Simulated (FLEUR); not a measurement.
## Energy of SnO$_{2}$ along an even scaling of the cell

System: SnO$_{2}$ (P4₂/mnm, 6 atoms in the cell).
Method: Kohn-Sham DFT of a periodic cell, PBEsol, all-electron, no spin polarisation (FLEUR MaX-R8.1 (later development tree)).

The 7 runs differ only in the geometry, by an even scaling of the cell at fixed fractional positions. The structure derives from an entry of the Crystallography Open Database.

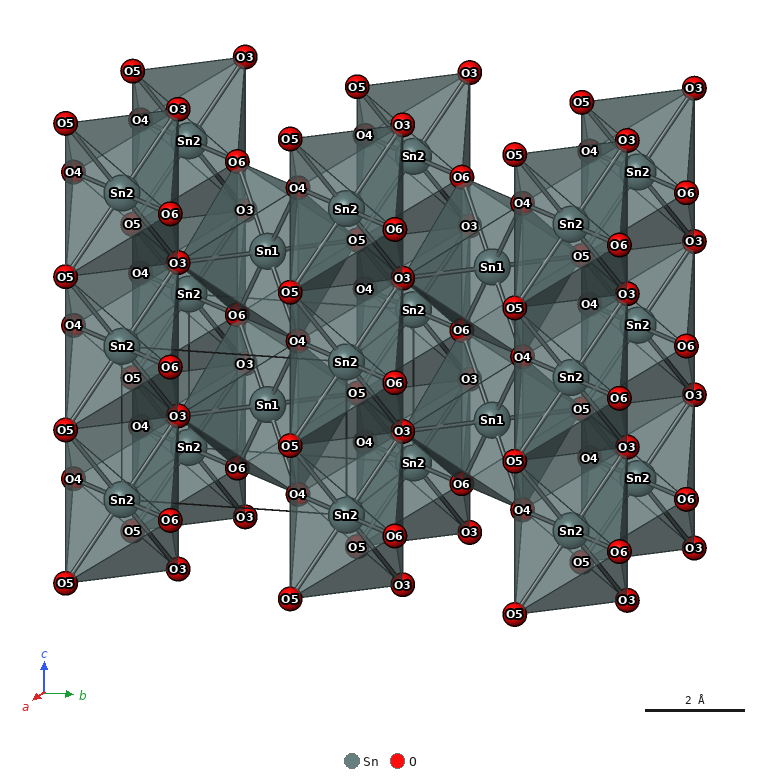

Figure 1. The structure of run 4 (polyhedral view of the cell of the calculation, repeated 1 × 2 × 2, seen slightly off an axis; polyhedra are completed across the faces of the cell; atoms are numbered from 1 in the order of the input). An atom can appear more than once, as a periodic image.

## Input of run 4
```
<?xml version="1.0" encoding="UTF-8" standalone="no"?>
<fleurInput fleurInputVersion="0.39">
   <comment>
      SnO2                                                                                                
   </comment>
   <calculationSetup>
      <cutoffs Kmax="4.93" Gmax="15.3" GmaxXC="15.3" numbands="0"/>
      <scfLoop itmax="60" minDistance="0.00001" maxIterBroyd="15" imix="Anderson" alpha="0.05" precondParam="0.0" spinf="2.0" sdNocoIR="T"/>
      <coreElectrons ctail="T" frcor="F" kcrel="0" coretail_lmax="0"/>
      <xcFunctional name="PBEs" relativisticCorrections="F"/>
      <magnetism jspins="1"/>
      <soc l_soc="F" theta="0.0" phi="0.0" spav="F"/>
      <expertModes spex="0" secvar="F"/>
      <geometryOptimization l_f="T" forcealpha="1.0" forcemix="BFGS" epsdisp="0.0005" epsforce="0.0002"/>
      <ldaU l_linMix="F" mixParam="0.05" spinf="1.0"/>
   </calculationSetup>
   <cell>
      <bzIntegration valenceElectrons="68.0" mode="hist" fermiSmearingEnergy="0.00183747">
         <kPointListSelection listName="default-1"/>
         <!-- k-points included here -->
         <xi:include xmlns:xi="http://www.w3.org/2001/XInclude" href="kpts.xml"> </xi:include>
      </bzIntegration>
      <!-- symmetry operations included here -->
      <xi:include xmlns:xi="http://www.w3.org/2001/XInclude" href="sym.xml"> </xi:include>
      <bulkLattice scale="1.0">
         <bravaisMatrix>
            <row-1>    8.9535223783547995     0.0000000000000000     0.0000000000000000</row-1>
            <row-2>    0.0000000000000000     8.9535223783547995     0.0000000000000000</row-2>
            <row-3>    0.0000000000000000     0.0000000000000000     6.0216122960379002</row-3>
         </bravaisMatrix>
      </bulkLattice>
   </cell>
   <atomSpecies>
      <species name="Tin (Sn)" element="Sn" atomicNumber="50">
         <mtSphere radius="2.02" gridPoints="691" logIncrement="0.018"/>
         <atomicCutoffs lmax="8" lnonsphr="8"/>
         <electronConfig flipSpins="F">
            <coreConfig>(1s1/2) (2s1/2) (2p1/2) (2p3/2) (3s1/2) (3p1/2) (3p3/2) (3d3/2) (3d5/2)</coreConfig>
            <valenceConfig>(4s1/2) (4p1/2) (4p3/2) (5s1/2) (4d3/2) (4d5/2) (5p1/2) (5p3/2)</valenceConfig>
            <stateOccupation state="(5p1/2)" spinUp="0.333333" spinDown="0.333333"/>
            <stateOccupation state="(5p3/2)" spinUp="0.666667" spinDown="0.666667"/>
         </electronConfig>
         <energyParameters s="5" p="5" d="4" f="4"/>
         <lo type="SCLO" l="0" n="4" eDeriv="0"/>
         <lo type="SCLO" l="1" n="4" eDeriv="0"/>
         <lo type="SCLO" l="1" n="4" eDeriv="1"/>
         <lo type="SCLO" l="2" n="4" eDeriv="2"/>
         <lo type="SCLO" l="3" n="4" eDeriv="2"/>
      </species>
      <species name="Oxygen (O)" element="O" atomicNumber="8">
         <mtSphere radius="1.46" gridPoints="499" logIncrement="0.021"/>
         <atomicCutoffs lmax="8" lnonsphr="8"/>
         <electronConfig flipSpins="F">
            <coreConfig>(1s1/2)</coreConfig>
            <valenceConfig>(2s1/2) (2p1/2) (2p3/2)</valenceConfig>
            <stateOccupation state="(2p1/2)" spinUp="0.666667" spinDown="0.666667"/>
            <stateOccupation state="(2p3/2)" spinUp="1.333333" spinDown="1.333333"/>
         </electronConfig>
         <energyParameters s="2" p="2" d="3" f="4"/>
         <lo type="SCLO" l="0" n="2" eDeriv="2"/>
         <lo type="SCLO" l="1" n="2" eDeriv="2"/>
         <lo type="SCLO" l="2" n="3" eDeriv="2"/>
      </species>
   </atomSpecies>
   <atomGroups>
      <atomGroup species="Tin (Sn)">
         <relPos label="                   1">1.000/2.000 1.000/2.000 1.000/2.000</relPos>
         <relPos label="                   2">.0000000000 .0000000000 .0000000000</relPos>
         <force calculate="T" relaxXYZ="TTT"/>
      </atomGroup>
      <atomGroup species="Oxygen (O)">
         <relPos label="                   3">-.1929000000 .1929000000 1.000/2.000</relPos>
         <relPos label="                   4">-.3071000000 -.3071000000 .0000000000</relPos>
         <relPos label="                   5">.1929000000 -.1929000000 1.000/2.000</relPos>
         <relPos label="                   6">.3071000000 .3071000000 .0000000000</relPos>
         <force calculate="T" relaxXYZ="TTT"/>
      </atomGroup>
   </atomGroups>
   <output dos="F" band="F" slice="F">
      <checks vchk="F" cdinf="F"/>
      <bandDOS minEnergy="-.5*Htr" maxEnergy="0.5*Htr" sigma="0.015" storeEVData="T"/>
      <vacuumDOS vacdos="F" integ="F" star="F" nstars="0" locx1="0.0" locy1="0.0" locx2="0.0" locy2="0.0" nstm="0" tworkf="0.0"/>
      <unfoldingBand unfoldBand="F" supercellX="1" supercellY="1" supercellZ="1"/>
      <plotting iplot="0" polar="F">
         <plot TwoD="T" vec1="  1.0  0.0  0.0" vec2="  0.0  1.0  0.0" vec3="  0.0  0.0  1.0" zero="  0.0  0.0  0.0" file="plot"/>
      </plotting>
      <chargeDensitySlicing numkpt="0" minEigenval="0.0" maxEigenval="0.0" nnne="0" pallst="F"/>
      <specialOutput eonly="F"/>
      <moessbauerParams electricFieldGradient="T" isomerShift="T" coreHyperfine="T" valenceHyperfine="T"/>
      <magneticCircularDichroism mcd="F" energyLo="-10.0" energyUp="0.0"/>
   </output>
  <!-- We include the file relax.xml here to enable relaxations (see documentation) -->
  <xi:include xmlns:xi="http://www.w3.org/2001/XInclude" href="relax.xml"> <xi:fallback/> </xi:include>
</fleurInput>
```

Command:
```bash
inpgen -f crystal.txt -profile fastHighL; mpirun -n 4 fleur_MPI -pe_per_kpt 1
```

Lattice vectors (Å) and fractional positions of run 4:
```
   4.738000    0.000000    0.000000
   0.000000    4.738000    0.000000
   0.000000    0.000000    3.186500
Sn  0.500000  0.500000  0.500000
Sn  0.000000  0.000000  0.000000
O   0.807100  0.192900  0.500000
O   0.692900  0.692900  0.000000
O   0.192900  0.807100  0.500000
O   0.307100  0.307100  0.000000
```

Run 3 has the same physical settings and fractional positions; its lattice vectors (Å) are:
```
   4.706200    0.000000    0.000000
   0.000000    4.706200    0.000000
   0.000000    0.000000    3.165113
```

## Results, with one run withheld

| run | volume per atom (Å³) | free energy per atom, from the lowest run given (meV) | gap on the mesh (eV) |
| --- | --- | --- | --- |
| 1 | 11.207 | 57.58 | 1.92 |
| 2 | 11.445 | 31.68 | 1.66 |
| 3 | 11.684 | ? | ? |
| 4 | 11.922 | 3.60 | 1.18 |
| 5 | 12.161 | 0.00 | 0.96 |
| 6 | 12.399 | 1.99 | 0.74 |
| 7 | 12.637 | 9.43 | 0.53 |

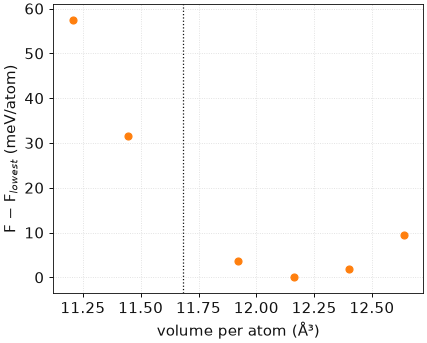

Figure 2. Free energy per atom of the runs given; the dotted line marks run 3.

Fit the runs given and predict run 3.

A cubic polynomial in V^(−2/3) (the Birch–Murnaghan form), fitted to the 6 runs given, misses them by at most 0.09 meV per atom. With x = V^(−2/3) − 0.19138 Å⁻², it reads F = 3.0369 + 2471.2 x + 4.8513e+05 x² + 1.0225e+06 x³ (meV per atom). At run 3 it gives 13.94 meV per atom, and the run itself gives 14.06. The fit has its minimum at 12.189 Å³ per atom, where V d²F/dV² gives 199 GPa. Cell shape and fractional positions are held, so this is the stiffness under even scaling; the relaxed bulk modulus wasn't computed. The gap on the mesh goes, without turning, from 1.92 eV in run 1 to 0.53 eV in run 7; run 3 has 1.42 eV. These are gaps of this functional on this mesh, which can miss the band edges; they aren't the measured gap.

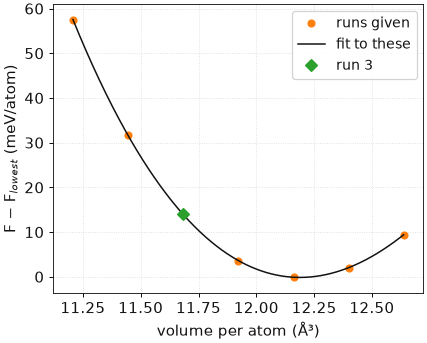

Figure 3. The fit and the withheld run.

## Output (run 3)
```
Welcome to FLEUR        (www.flapw.de)
      MaX-Release 8.1          (www.max-centre.eu)

 ========== k-point set info ==========
 Selected k-point list: default-1
 k-point list type: mesh
 6 x 6 x 8
 Number of k points: 50

 ------------Calculation Setup---------------------------
 Number of MPI-tasks      :            4
 Number of PE/node        :            4
 Number of OMP-threads    :            1
 Using exactly            1  PE per kpt
 Using exactly            1  PE per kpt
 Using exactly            1  PE per kpt
 k-points in parallel     :            4
 pe's per k-point         :            1
 No of k-point loops      :           12
 Using exactly            1  PE per kpt
 Info/Warning             : your k-point parallelism is not fully load-balanced
 Eigenvalue solver        :       lapack
 Number of basis functions:         1188
 Approximate size of matrices (H+S) per k-point:         0.021 GB
 --------------------------------------------------------

 Iteration:     1   Distance:      26.72044556 me/bohr^3

 Iteration:     2   Distance:      23.04398092 me/bohr^3

 Iteration:     3   Distance:       8.30352284 me/bohr^3

 Iteration:     4   Distance:       4.56963997 me/bohr^3

 Iteration:     5   Distance:       1.72903379 me/bohr^3

 Iteration:     6   Distance:       0.44269309 me/bohr^3

 Iteration:     7   Distance:       0.30762031 me/bohr^3

 Iteration:     8   Distance:       0.04153124 me/bohr^3

 Iteration:     9   Distance:       0.03239603 me/bohr^3

 Iteration:    10   Distance:       0.00597427 me/bohr^3

 Iteration:    11   Distance:       0.00097603 me/bohr^3

 Iteration:    12   Distance:       0.00078091 me/bohr^3

 Iteration:    13   Distance:       0.00011696 me/bohr^3

 Iteration:    14   Distance:       0.00009963 me/bohr^3

 Iteration:    15   Distance:       0.00001300 me/bohr^3

 Iteration:    16   Distance:       0.00001229 me/bohr^3

 Iteration:    17   Distance:       0.00000723 me/bohr^3

 ********************************************************************
 Run finished successfully
 Stop message:
   all done
 ********************************************************************
```

Wall time of the runs with 6 atoms in the input: PBEsol equation of state (6 runs), 2.4 to 3 min each; PBEsol single point, 3.6 min. They ran on 4 MPI ranks of Arm Neoverse V1. This isn't a like-for-like benchmark. The hosts were shared with other jobs.
